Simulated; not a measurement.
# Sn (Fd-3m): relaxation of cell and ions

What cell does Sn (Fd-3m) relax to? A script is to give a relaxation of cell and ions; the system is Sn (Fd-3m).

All numbers are computed with an electronic-structure code through its Python package. Level of theory: DFT PBE, plane waves, PAW.

**What is known from experiment.**

Gray tin (α-Sn): measured properties of the diamond-structure phase

In gray tin each atom is bound covalently to four tetrahedral neighbours in the diamond structure (Fd-3m), and reference works give a cubic lattice constant of 6.4892 Å at room temperature [4] and a density of 5.75 g/cm³ [7]. This open structure is the stable one only below the transition to metallic white tin at 286.2 K, so gray tin at room temperature is metastable.

The two phases lie close in energy. Forming gray tin from white tin at the transition has a compiled enthalpy of −2.25 kJ/mol [2]. That figure includes the thermal and zero-point energies of both phases, whose difference is not negligible beside so small a quantity, and it should not be equated with a static energy difference.

The lattice vibrations were measured on a bulk crystal at 90 K by inelastic neutron scattering, and the frequencies are quoted here from a compilation. The optical mode at Γ lies at 6.00 ± 0.06 THz [1]. At X the modes are TA 1.25 ± 0.06, LA/LO 4.67 ± 0.06 and TO 5.51 ± 0.08 THz; at L they are TA 1.00 ± 0.04, LA 4.15 ± 0.04, LO 4.89 ± 0.08 and TO 5.74 ± 0.12 THz [1]. The compiled molar heat capacity at constant pressure is 19.09 J/(mol K) at 100 K [1] and 25.656 J/(mol K) at the transition [2]. A compiled standard entropy of 44.8 J/(mol K) [8] is slightly above the usual value, near 44.

The bonding leaves no gap between filled and empty states: the compiled band gap at 300 K is 0.0 eV [6], as expected of a zero-gap semimetal. The light electron at Γ8 has a density-of-states mass of 0.0236 ± 0.0002 m₀ at 1.3 K [10]. Interband magnetoreflection gives hole masses of 0.195 m₀ at Γ8 and 0.058 m₀ at Γ7 [10]. Infrared reflectance at room temperature gives a high-frequency dielectric constant of 24 [9].

At higher energies, reflectance shows a valence-band splitting of 0.47 eV in the E1 peak [14]. The same compilation places the X4 to X1 transition at 3.5 eV at room temperature [14], but this is an old assignment of the E2 peak, and the number is safer as a peak position than as a level separation at X.

One value comes from a strained film. For 20 nm of α-Sn grown by molecular-beam epitaxy on InSb(100), under about 0.22 % in-plane compression, conversion electron Mössbauer spectroscopy at room temperature gives a ¹¹⁹Sn isomer shift of 2.13 ± 0.01 mm/s relative to SnO₂ [5]. The α-Sn peak dominates the spectra, with a small SnO₂ peak beside it [5].

Some values filed under gray tin belong to white tin and are no test of the diamond structure. Among them are the superconducting critical temperature of 3.722 ± 0.001 K [13], the resistivity of 11.4 × 10⁻⁶ Ω cm at 20 °C [11] and the sublimation enthalpy of 301.2 ± 1.7 kJ/mol at 298.15 K [3]. A linear expansion coefficient of 21.2 × 10⁻⁶ /K at room temperature [12] probably belongs there too, since gray tin expands far less.

Sources

[1] a printed reference work, on heat capacities and phonon frequencies of group IV semiconductors
[2] a printed reference work, on thermodynamic properties of polymorphic elements and minerals
[3] a printed reference work, on standard thermochemical values of elements and compounds
[4] a printed reference work, on crystal structure and properties of common semiconductors
[5] "Structural and electronic properties of the pure and stable elemental 3D topological Dirac semimetal $\alpha$-Sn" (2019, arXiv:1912.01470)
[6] a printed reference work, on band gaps and properties of common semiconductors
[7] a printed reference work, on properties of elemental and III-V semiconductors
[8] a printed reference work, on standard thermodynamic properties of inorganic and organic substances
[9] a printed reference work, on dielectric, optical and structural data of semiconductors
[10] a printed reference work, on effective masses and transport in group IV semiconductors
[11] a printed reference work, on electrical resistivities of metals, alloys and insulators
[12] a printed reference work, on dielectric and thermal expansion data for electronic materials
[13] a printed reference work, on critical temperatures and properties of superconducting elements
[14] a printed reference work, on interband reflectance and modulation spectroscopy of semiconductors

This is context; the session makes no direct comparison.

**1. The structure**

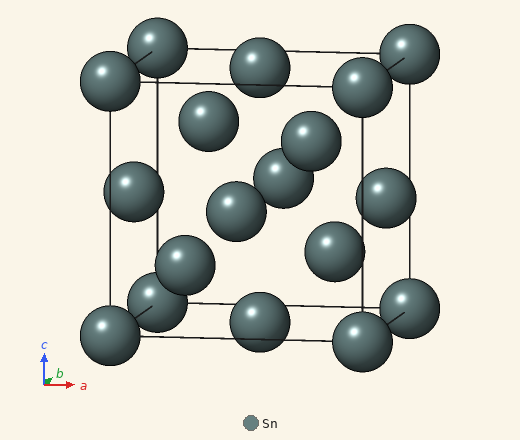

The structure that the script starts from, seen slightly off an axis (tin teal). The cell is the conventional one. Atoms on cell faces are repeated.

Input file sn.vasp:

```text
Sn
1.0
   0.00000000    3.23334280    3.23334280
   3.23334280    0.00000000    3.23334280
   3.23334280    3.23334280    0.00000000
Sn
2
Direct
   0.00000000    0.00000000    0.00000000
   0.25000000    0.25000000    0.25000000
```

**2. The code**

vcrelax.py

```python
from pathlib import Path
import json

import dft as az
from ase import Atoms
from ase.io import write
from ase.io import read
from ase.neighborlist import neighbor_list
import matplotlib.pyplot as plt
import numpy as np

MESH = (8, 8, 8)
FUNCTIONAL = "pbe"
SMEARING_WIDTH = 0.1
CUTOFF_EV = 470

def edges_and_angles(cell):
    cell = np.asarray(cell)
    a, b, c = np.linalg.norm(cell, axis=1)
    cosines = cell[1] @ cell[2] / (b * c), cell[0] @ cell[2] / (a * c), cell[0] @ cell[1] / (a * b)
    return (a, b, c, *np.degrees(np.arccos(cosines)))

atoms = read("sn.vasp", format="vasp")
structure = az.Crystal.from_ase(atoms)

setup = (
    structure.calculation()
    .kpoints(*MESH)
    .functional(FUNCTIONAL)
    .occupations(az.OccupationsMethod.FERMI_DIRAC, width=SMEARING_WIDTH)
    .basis(CUTOFF_EV)
    .pseudopotentials("paw")
    .relax(fix_cell=["shape"])
    .density()
    .potential()
    .electron_localization_function()
    .output_files(volumetric_format="npy")
)
done = setup.run(events_out="sn.ndjson")
with open("sn.ndjson") as stream:
    events = [json.loads(line) for line in stream]
steps = [e["data"] for e in events if e["event"] == "relax_step"]
rep = done.report
print("step   energy (eV)     max comp. (eV/A)   P (GPa)  SCF")
for s in steps:
    print(f"{s['step']:4d} {s['lagrangian_ev']:15.5f} {s['allowed_force_max_ev_ang']:12.4f} {s['pressure_gpa']:10.3f} {s['n_scf']:5d}")

first, last = steps[0], steps[-1]
symbols = [site.symbol for site in done.lattice.sites]
print(f"energy gained {first['lagrangian_ev'] - last['lagrangian_ev']:.4f} eV in {len(steps) - 1} steps")
for label, vectors in (("before", first["cell_ang"]), ("after", done.lattice.cell_ang)):
    print(label, "a b c (A) {:.4f} {:.4f} {:.4f}  angles {:.2f} {:.2f} {:.2f}".format(*edges_and_angles(vectors)), f" V = {abs(np.linalg.det(vectors)):.3f} A^3")
print("final stress xx yy zz (GPa, compression positive):", np.round(np.diag(rep["stress_gpa"]), 3) + 0.0)

fig, (top, bottom) = plt.subplots(2, 1, sharex=True, figsize=(4.5, 4))
top.plot([s["lagrangian_ev"] - last["lagrangian_ev"] for s in steps], "o-")
top.set_ylabel("E - E(final) (eV)")
bottom.semilogy([max(s["allowed_force_max_ev_ang"], 1e-6) for s in steps], "s-")
bottom.set(xlabel="step", ylabel="largest force (eV/A)")
fig.tight_layout()
fig.savefig("relax.png", dpi=100)

relaxed = Atoms(symbols, positions=[site.position_ang for site in done.lattice.sites], cell=done.lattice.cell_ang, pbc=True)
write("relaxed.extxyz", relaxed, format="extxyz")

final = Atoms(symbols, positions=last["positions_ang"], cell=done.lattice.cell_ang, pbc=True)
i, j, d = neighbor_list("ijd", final, 4.5)
print("neighbours within 1.2 times the shortest distance of each atom (A)")
for atom in range(len(final)):
    near = [m for m in np.argsort(d) if i[m] == atom]
    shell = [m for m in near if d[m] < 1.2 * d[near[0]]]
    print(f"{symbols[atom]}{atom} ({len(shell)}):", ", ".join(f"{symbols[j[m]]} {d[m]:.3f}" for m in shell))

print("relaxed fractional positions")
for site in done.lattice.sites:
    print(f"  {site.symbol:2s}", " ".join(f"{v % 1:8.5f}" for v in np.round(site.position_frac, 5)))

for key in ("converged", "n_iterations", "n_electrons", "n_kpoints", "n_pw", "n_symmetry_ops", "free_energy_ev", "fermi_energy_ev"):
    print(f"{key:18s} {rep[key]}")

folder = Path(done.write_results("fields"))
print("densities in e/A^3, potentials in eV, ELF without unit")
for name in sorted(p.name for p in folder.glob("*.npy")):
    field = np.load(folder / name)
    print(f"{name:16s} {str(field.shape):16s} min {field.min():10.4f}  mean {field.mean():10.4f}  max {field.max():10.4f}")

print(setup.to_yaml())
```

**3. Running it**

Command:

```
> python vcrelax.py
```

The log of the run:

```text
step   energy (eV)     max comp. (eV/A)   P (GPa)  SCF
   1    -12048.35532       0.0000      3.842     7
   2    -12048.40692       0.0000     -1.435     6
   3    -12048.42267       0.0000     -0.256     6
   4    -12048.42314       0.0000      0.024     5
   5    -12048.42362       0.0000      0.028     6
energy gained 0.0683 eV in 4 steps
before a b c (A) 4.5726 4.5726 4.5726  angles 60.00 60.00 60.00  V = 67.606 A^3
after a b c (A) 4.7074 4.7074 4.7074  angles 60.00 60.00 60.00  V = 73.759 A^3
final stress xx yy zz (GPa, compression positive): [0.028 0.028 0.028]
neighbours within 1.2 times the shortest distance of each atom (A)
Sn0 (4): Sn 2.883, Sn 2.883, Sn 2.883, Sn 2.883
Sn1 (4): Sn 2.883, Sn 2.883, Sn 2.883, Sn 2.883
relaxed fractional positions
  Sn  0.00000  0.00000  0.00000
  Sn  0.25000  0.25000  0.25000
converged          True
n_iterations       6
n_electrons        28.0
n_kpoints          29
n_pw               1687
n_symmetry_ops     48
free_energy_ev     -12048.423622222519
fermi_energy_ev    6.8410682195716
densities in e/A^3, potentials in eV, ELF without unit
elf.npy          (36, 36, 36)     min     0.0008  mean     0.2645  max     0.6488
rho.npy          (36, 36, 36)     min     0.0085  mean     0.3796  max    16.6410
v_es.npy         (36, 36, 36)     min   -13.1876  mean     6.2558  max    70.2815
v_tot.npy        (36, 36, 36)     min   -30.5599  mean    -2.3975  max    23.2753
crystal:
  lattice:
    - [0.0, 3.2333428, 3.2333428]
    - [3.2333428, 0.0, 3.2333428]
    - [3.2333428, 3.2333428, 0.0]
  atoms:
    - { symbol: Sn, position: [0.0, 0.0, 0.0] }
    - { symbol: Sn, position: [0.25, 0.25, 0.25] }
basis:
  ecutwfc: 470.0
kpoints:
  mp_grid:
    grid: [8, 8, 8]
hamiltonian:
  xc: pbe
  pseudopotentials:
    kind: paw
scf:
  occupations:
    method: fermi_dirac
    width: 0.1
relax:
  cell:
    fix: [shape]
output:
  write_density: true
  write_potential: true
  volumetric_format: npy
  elf: true
```

Wall time 15 s (1 thread of Arm Neoverse V1, shared host); peak memory 0.39 GiB.

It wrote relaxed.extxyz:

```xyz
2
Lattice="-4.5437686995482235e-18 3.3285998786588036 3.3285998786588036 3.3285998786588036 -1.9847519799901718e-18 3.3285998786588036 3.3285998786588036 3.3285998786588036 -8.087990194536535e-19" Properties=species:S:1:pos:R:3 pbc="T T T"
Sn       0.00000000      -0.00000000       0.00000000
Sn       1.66429994       1.66429994       1.66429994
```

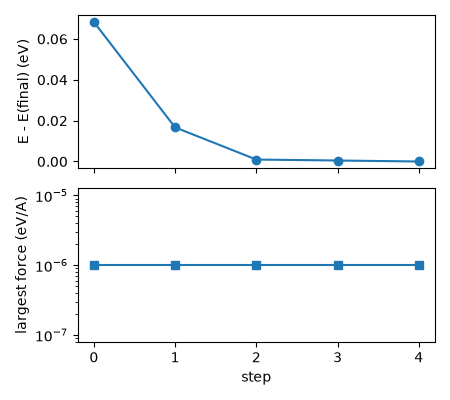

relax.png, as the script drew it.

Lines on the test bed's own set-up are left out of the output.

**4. The run's own record**

The report of the run holds:

```csv
item,value
SCF cycles in all,30
k-points solved,29
plane waves,1687
bands,18
valence electrons,28
free energy (eV),-12048.42362
Fermi level (eV),6.841
"lowest empty less highest filled level on the mesh, by band count (eV)",-0.231
pressure (GPa; positive when compressed),0.03
```

**5. How the relaxation went**

The steps of the relaxation:

| step | E - E(step 1) (eV/cell) | largest force component (eV/Å) | pressure (GPa) | volume (Å³) |
| --- | --- | --- | --- | --- |
| 1 | 0.0000 | 0.0000 | 3.84 | 67.61 |
| 2 | -0.0516 | 0.0000 | -1.43 | 77.23 |
| 3 | -0.0673 | 0.0000 | -0.26 | 74.36 |
| 4 | -0.0678 | 0.0000 | 0.02 | 73.76 |
| 5 | -0.0683 | 0.0000 | 0.03 | 73.76 |

Step 1 is the start. Step 5 repeats the geometry before it on a plane-wave basis chosen anew for that cell, so its energy need not be comparable with the rows above.

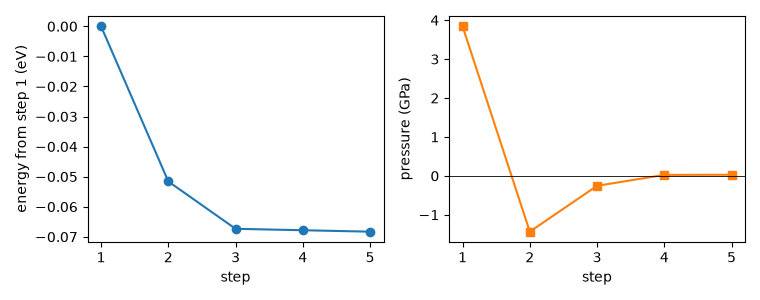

Energy and pressure along the relaxation.

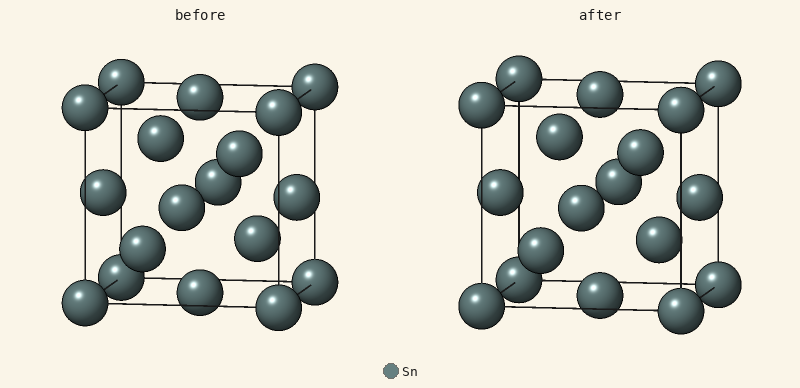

The structure before (left) and after (right) the relaxation, drawn at the same scale.

Lengths and angles in the start's conventional setting:

|  | before | after | change |
| --- | --- | --- | --- |
| a (Å) | 6.467 | 6.657 | +2.9 % |
| b (Å) | 6.467 | 6.657 | +2.9 % |
| c (Å) | 6.467 | 6.657 | +2.9 % |
| volume (Å³/atom) | 33.80 | 36.88 | +9.1 % |
| shortest distance (Å) | 2.800 | 2.883 | +2.9 % |
| space group (0.01 Å) | Fd-3m | Fd-3m | same |

The run keeps the 48 symmetry operations of the start, so it could not have lowered the symmetry.

**6. Density on the grid**

The maps below are laid out on this run's own conventional cell (a, b, c = 6.657, 6.657, 6.657 Å).

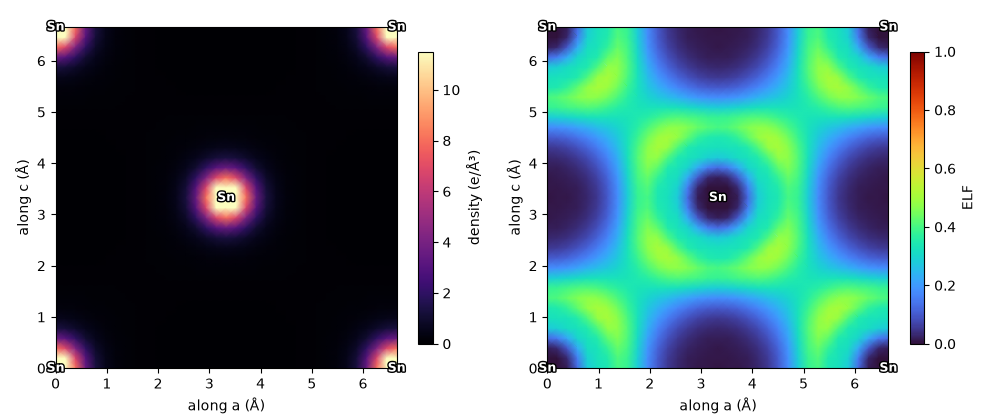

Density (left) and ELF (right) in a lattice plane of the grid's cell (edges 6.66 and 6.66 Å, at 0.000 of the third edge), which holds Sn. Only atoms in the plane are labelled; the density scale stops at 11.51 e/Å³. Both are smooth fields of the valence electrons: close to the nuclei they are not physical.

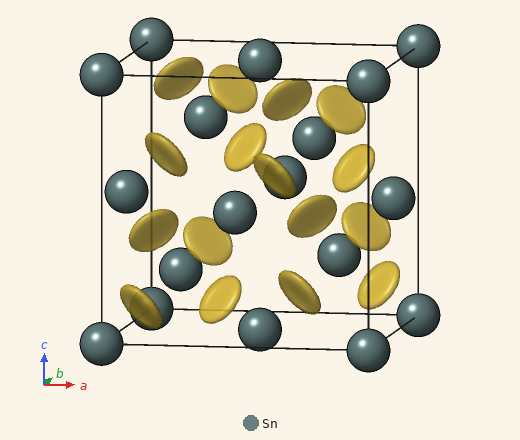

Surface of ELF = 0.60, drawn in one cell.

The highest ELF values outside the cores: 0.66 on the Sn–Sn line, 1.4 Å from Sn.

**7. Summary of results**

| quantity | value |
| --- | --- |
| free energy | -12048.4236 eV (-6024.2118 eV/atom) |
| moves of the relaxation | 3 |
| energy gained (ahead of the last change of basis) | 33.9 meV/atom |
| last largest force component | 0.0000 eV/Å |
| relaxed conventional cell | a = 6.657 Å, b = 6.657 Å, c = 6.657 Å, α = 90.00°, β = 90.00°, γ = 90.00° |
| space group at the end | Fd-3m |
| highest ELF outside the cores | 0.66, on the Sn–Sn line |

**Reading.** The volume grew by 9.1 % over 3 moves, and the space group stayed Fd-3m. Forces vanish by symmetry, so the ions can't move, and the end may be a saddle. The mesh is modest for a metal, so energies can be off by several to tens of meV an atom and pressures by half a GPa or more; differences at equal mesh fare better. The zero of the levels is a convention of the potentials, so an absolute Fermi energy is no work function. Energies along a relaxation are free energies. Rows at an unchanged volume are solved on a plane-wave basis chosen afresh for that cell, so the energy jumps there and such rows are no steps of the walk. Edges and angles that the script prints are those of the cell as typed, here a primitive one. Grid values close to the nuclei reflect the PAW or pseudopotential construction, not the all-electron fields.
